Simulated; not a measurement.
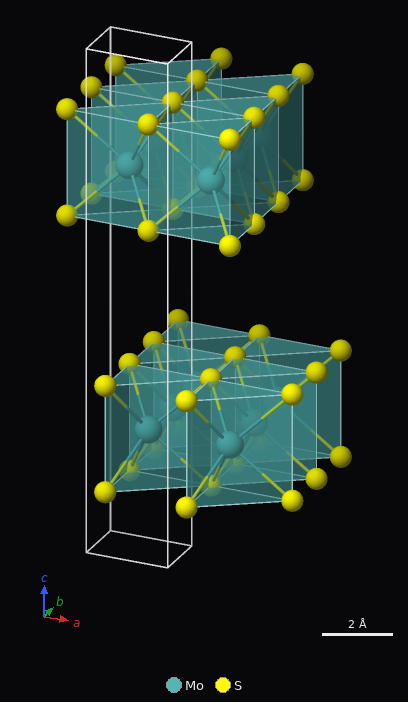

**Figure 1.** The input geometry (polyhedral view of the cell of the calculation, repeated 2 × 3 × 1, seen slightly off an axis; polyhedra are completed across the faces of the cell).

# Run report: MoS₂ (charge −6), single-point calculation

MoS₂ (P6₃/mmc, 6 atoms in the cell, total charge −6), computed with DFT, PBE, plane waves, PAW, no spin polarisation.

The structure derives from a Materials Project entry. Some settings of this run were made unusual or wrong on purpose.

### Output
```
Engine: dft, x86_64-unknown-linux-gnu
Pseudopotentials: kind: paw
Pseudopotential: Mo, paw, valence charge 14, recommended cutoff 420 eV (normal), Mo.paw
Pseudopotential: S, paw, valence charge 6, recommended cutoff 420 eV (normal), S.paw
Functional definition: PBE
  parameter kappa = 0.804
  parameter beta = 0.06672455060314922
  exchange = pbe_x(kappa = kappa, mu = beta*pi^2/3)
  correlation = pbe_c(beta = beta)
Crystal: 6 atoms, lattice volume = 130.096 Å³
Basis set: ecut = 420 eV, 2581 PW (Γ), exchange–correlation on 48×48×200 points (8 copies of the dense FFT grid, shifted against one another)
Bands: 35, of which v1, the nominal top of the filled ones, is band 29 counted from 1 (28 counted from 0)
Symmetry: 24 space group operations
Space group: P63/mmc (ITA 194), of the structure as read, at distance tolerance 5.1e-5 Å
k-points: 38 of 288
Non-local potential: Mo, projectors of the file, l = 0: 3, l = 1: 2, l = 2: 2, l = 3: 1
Non-local potential: S, projectors of the file, l = 0: 2, l = 1: 2, l = 2: 2
PAW form: soft (Blöchl's): semilocal exchange-correlation on the pseudo side does not see the compensation charge
PAW one-centre angular grid: Mo, 590 points (default); XC on 64 Gauss nodes
PAW one-centre angular grid: S, 110 points (default); XC on 64 Gauss nodes
Initial density: superposition of atomic densities (neutral atoms scaled as one to the charged cell's electrons: chi_scale 0, normalization atom), corrected by the library's trained network
Initial wavefunctions: pseudopotential atomic-orbital guess
Functional: x = pbe(κ = 0.804, μ = 0.2195149727645171), c = pbe(β = 0.06672455060314922)
SCF iter   1: F=—  HF=-13629.415468 eV  |F-HF|=—  |Δ(HF+E_count)|=         —  Δρ=3.39e-1  dr2=1.18e3  ethr=1.77e-3  ⟨swp⟩=11.1  Hψ=8240  notcnv=0  defer=1
preconditioner: auto → LDOS  [insulator: Δε(μ)=0.058 eV  Ē_g=13.421 eV  σ=0.020 eV  W_gap=0.66  n_scr=28 (ndim 8)  ℏωp=23.9 eV  f_vac=0.186  D(μ)=4.29/eV (n_scr^D=40)  ε∞_Penn≈4.2  β→1.0]
SCF iter   2: F=—  HF=-13871.386451 eV  |F-HF|=—  |Δ(HF+E_count)|=    2.42e2  Δρ=6.71e-1  dr2=1.80e3  ethr=1.77e-3  ⟨swp⟩=19.8  Hψ=21760  notcnv=0  defer=56
SCF iter   3: F=—  HF=-13574.916998 eV  |F-HF|=—  |Δ(HF+E_count)|=    2.96e2  Δρ=3.62e-1  dr2=6.97e2  ethr=1.77e-3  ⟨swp⟩=9.7  Hψ=8897  notcnv=0  defer=59
SCF iter   4: F=—  HF=-13472.975524 eV  |F-HF|=—  |Δ(HF+E_count)|=    1.02e2  Δρ=1.26e-1  dr2=4.28e1  ethr=1.77e-3  ⟨swp⟩=10.9  Hψ=8398  notcnv=0  defer=62
SCF iter   5: F=—  HF=-13465.546024 eV  |F-HF|=—  |Δ(HF+E_count)|=    7.43e0  Δρ=3.76e-2  dr2=5.56e0  ethr=1.77e-3  ⟨swp⟩=7.8  Hψ=4932  notcnv=0  defer=28
SCF iter   6: F=—  HF=-13464.255815 eV  |F-HF|=—  |Δ(HF+E_count)|=    1.29e0  Δρ=1.74e-2  dr2=6.46e-1  ethr=1.77e-3  ⟨swp⟩=5.2  Hψ=3586  notcnv=0  defer=27
SCF iter   7: F=—  HF=-13464.201291 eV  |F-HF|=—  |Δ(HF+E_count)|=   5.45e-2  Δρ=1.04e-2  dr2=2.52e-1  ethr=1.11e-3  ⟨swp⟩=3.1  Hψ=1826  notcnv=0  defer=29
SCF iter   8: F=—  HF=-13464.180511 eV  |F-HF|=—  |Δ(HF+E_count)|=   2.08e-2  Δρ=4.18e-3  dr2=6.56e-2  ethr=4.35e-4  ⟨swp⟩=3.2  Hψ=2136  notcnv=0  defer=29
SCF iter   9: F=—  HF=-13464.172079 eV  |F-HF|=—  |Δ(HF+E_count)|=   8.43e-3  Δρ=1.73e-3  dr2=7.41e-3  ethr=1.13e-4  ⟨swp⟩=3.5  Hψ=2272  notcnv=0  defer=30
SCF iter  10: F=—  HF=-13464.172041 eV  |F-HF|=—  |Δ(HF+E_count)|=   3.89e-5  Δρ=1.01e-3  dr2=3.96e-3  ethr=1.28e-5  ⟨swp⟩=2.9  Hψ=1904  notcnv=0  defer=27
SCF iter  11: F=—  HF=-13464.171845 eV  |F-HF|=—  |Δ(HF+E_count)|=   1.96e-4  Δρ=4.71e-4  dr2=1.06e-3  ethr=6.83e-6  ⟨swp⟩=1.1  Hψ=1322  notcnv=0  defer=27
SCF iter  12: F=—  HF=-13464.171792 eV  |F-HF|=—  |Δ(HF+E_count)|=   5.32e-5  Δρ=1.30e-4  dr2=4.26e-5  ethr=1.83e-6  ⟨swp⟩=2.1  Hψ=1378  notcnv=0  defer=27
SCF iter  13: F=—  HF=-13464.171714 eV  |F-HF|=—  |Δ(HF+E_count)|=   7.78e-5  Δρ=5.05e-5  dr2=8.33e-6  ethr=7.34e-8  ⟨swp⟩=2.3  Hψ=1511  notcnv=0  defer=27
SCF iter  14: F=—  HF=-13464.171713 eV  |F-HF|=—  |Δ(HF+E_count)|=   6.52e-7  Δρ=8.86e-6  dr2=3.19e-7  ethr=1.44e-8  ⟨swp⟩=1.4  Hψ=1329  notcnv=0  defer=27
SCF iter  15: F=-13464.171713 eV  HF=-13464.171713 eV  |F-HF|=7.32e-9  |Δ(HF+E_count)|=   1.73e-8  Δρ=1.98e-6  dr2=9.34e-9  ethr=1.72e-10  ⟨swp⟩=15.4  Hψ=7906  notcnv=0
SCF 1 converged in 15 iterations: F = -13464.171713 eV  dr2 = 9.34e-9
  greatest PAW one-centre occupation: 0.999 electrons in one spin orbital (limit 2), on the Mo atom at site 1 (counted from 0), in its partial waves of l = 0
```

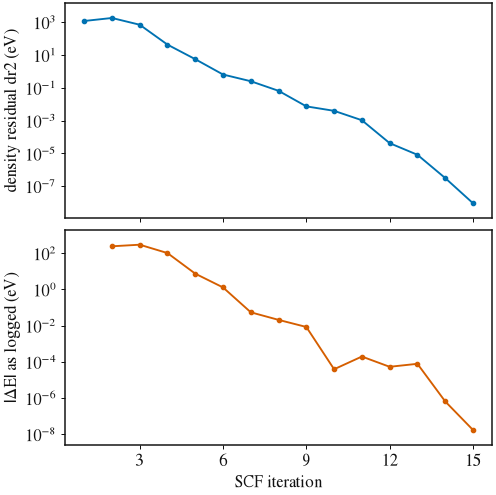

**Figure 2.** Convergence of the self-consistent field: density residual dr2 and size of the energy change against the SCF iteration. The residual falls almost steadily, with no more than small rises.

```
SCF converged after 15 iterations
Free energy (F): -13464.171713 eV
Harris-Foulkes:  -13464.171713 eV  (|F-HF|=7.32e-9)
Internal energy: -13464.166153 eV  (E = F + TS)
E sigma→0 (E₀):  -13464.168933 eV
Entropy (-TS):   -0.005560 eV (-0.927 meV/atom)
Fermi energy:    10.909954 eV
--- Per-component energies (eV) ---
  E_band       = -346.482997
  E_kinetic    = 1430.033655
  E_local      = -5899.904881  (includes V_loc(G=0)·N_el)
  E_nonlocal   = 421.216979
  E_hartree    = 2457.285790
  E_xc         = -820.390966
  E_vxc        = -892.804483  (∫ρ·V_xc dr)
  E_paw        = -8814.006046  (= ΣΔE_a)
  E_vpaw       = -319.604408  (= ΣTr[D̂ρ^β])
  E_aug_tail   = 0.000094  (compensation charges beyond the density's cutoff)
  E_ewald      = -2238.400777
  E_smearing   = -0.005560  (= −TS)
  E_closure    = -0.000000  (closes the sum)
  E_deformation_potential = -84.224372  (in the stress; not in F)
  Σ components = -13464.171713   (vs F -13464.171713, Δ=0.00e0)
--- Forces (eV/Å), atoms counted from 1 ---
  atom   1  Mo     0.00000000     0.00000000     0.00000000
  atom   2  Mo    -0.00000000    -0.00000000     0.00000000
  atom   3  S     -0.00000000    -0.00000000    -2.35305862
  atom   4  S      0.00000000     0.00000000     2.35305862
  atom   5  S     -0.00000000    -0.00000000     2.35305862
  atom   6  S      0.00000000     0.00000000    -2.35305862
  max |Σ_I F_I| component: 2.08e-17 eV/Å
--- Stress (GPa, compression-positive) ---
        1.519311      -0.000000       0.000000
       -0.000000       1.519311       0.000000
        0.000000       0.000000       7.330614
  P = ⅓ Tr σ = 3.4564 GPa (34.564 kbar)
--- Band table (eV; the first three rows and the last of 38) ---
  k-point 0: bands = ["-51.0441", "-51.0441", "-25.4094", "-25.4094", "-25.0391", "-25.0391", "-25.0391", "-25.0391", "-6.5005", "-6.4595", "-5.2809", "-5.2070", "1.6596", "2.0748", "4.5144", "5.7161", "5.7161", "5.7177", "5.7177", "5.7277", "6.7209", "6.7209", "6.7261", "6.7261", "7.3167", "8.3955", "10.9359", "10.9359", "10.9367", "10.9367", "11.1280", "11.1280", "11.1486", "11.1486", "11.6979"]
  k-point 1: bands = ["-51.0441", "-51.0441", "-25.4094", "-25.4094", "-25.0391", "-25.0391", "-25.0391", "-25.0391", "-6.4805", "-6.4805", "-5.2436", "-5.2436", "1.8457", "1.8457", "5.0491", "5.0491", "5.7169", "5.7169", "5.7169", "5.7169", "6.7235", "6.7235", "6.7235", "6.7235", "7.9483", "7.9483", "10.9362", "10.9362", "10.9362", "10.9362", "11.1384", "11.1384", "11.1384", "11.1384", "11.7787"]
  k-point 2: bands = ["-51.0413", "-51.0413", "-25.4033", "-25.4033", "-25.0688", "-25.0688", "-25.0457", "-25.0457", "-6.3939", "-6.3533", "-5.2302", "-5.1588", "1.7808", "2.1939", "4.4543", "5.4057", "5.4087", "5.4750", "5.8015", "5.8041", "6.5354", "6.5416", "6.5708", "6.7129", "7.3971", "8.3351", "10.4586", "10.6828", "10.8500", "10.8880", "11.0329", "11.0588", "11.1419", "11.1496", "12.1321"]
  k-point 37: bands = ["-50.9968", "-50.9968", "-25.3641", "-25.3641", "-25.3111", "-25.3111", "-25.3062", "-25.3062", "-4.2020", "-4.2020", "-4.1608", "-4.1608", "2.3568", "2.3568", "2.9925", "2.9925", "3.4344", "3.4344", "4.0920", "4.0920", "4.5365", "4.5365", "5.4542", "5.4542", "8.5045", "8.5045", "10.4615", "10.4615", "10.7626", "10.7626", "12.0001", "12.0001", "13.1157", "13.1157", "13.8635"]
```

The run was set up as follows.

### Input
```yaml
crystal:
  lattice:
    - [3.1850687599, 2.9e-09, 0.0]
    - [-1.5925343825, 2.7583504575, 0.0]
    - [0.0, 0.0, 14.8079933817]
  atoms:
    - { symbol: Mo, position: [0.6666666667, 0.3333333333, 0.25] }
    - { symbol: Mo, position: [0.3333333333, 0.6666666667, 0.75] }
    - { symbol: S, position: [0.6666666667, 0.3333333333, 0.6444803399] }
    - { symbol: S, position: [0.3333333333, 0.6666666667, 0.3555196601] }
    - { symbol: S, position: [0.6666666667, 0.3333333333, 0.8555196601] }
    - { symbol: S, position: [0.3333333333, 0.6666666667, 0.1444803399] }
basis:
  ecutwfc: 420
kpoints:
  mp_grid: { grid: [12, 12, 2] }
hamiltonian:
  xc: pbe
scf:
  occupations: { method: gaussian, width: 0.02 }
  max_iter: 80
output:
  forces: true
  eigenvalues: true
  stress: true
total_charge: -6
```

Launched with:
```bash
dft run input.yaml --threads 8 --pin off --max-ram 28672MiB --backend cpu --events-out ev --progress --plain --runs-dir out
```

### What the run reported

| quantity | value |
| --- | --- |
| outcome | converged |
| space group (tolerance 0.01 Å) | P6₃/mmc (194) |
| electrons treated | 58 |
| free energy | −13464.1717 eV |
| Fermi energy | 10.910 eV |
| gap on the k-point mesh | none (metallic) |
| pressure | 3.46 GPa |
| largest force (length of the vector) | 2.353 eV/Å |
| hardware | 8 threads of Intel Xeon @ 2.50GHz (Skylake/Cascade Lake), 128 GiB of memory available, shared host |
| wall time | 4.3 s (CPU time 28 s) |
| peak memory | 0.65 GiB |

### What went wrong

The input was spoiled on purpose: a charge that the system can't hold (`total_charge`). So large a charge makes the cell unphysical, and its energy depends on the uniform background. The run converged all the same; its numbers are those of the faulty input and shouldn't be used.
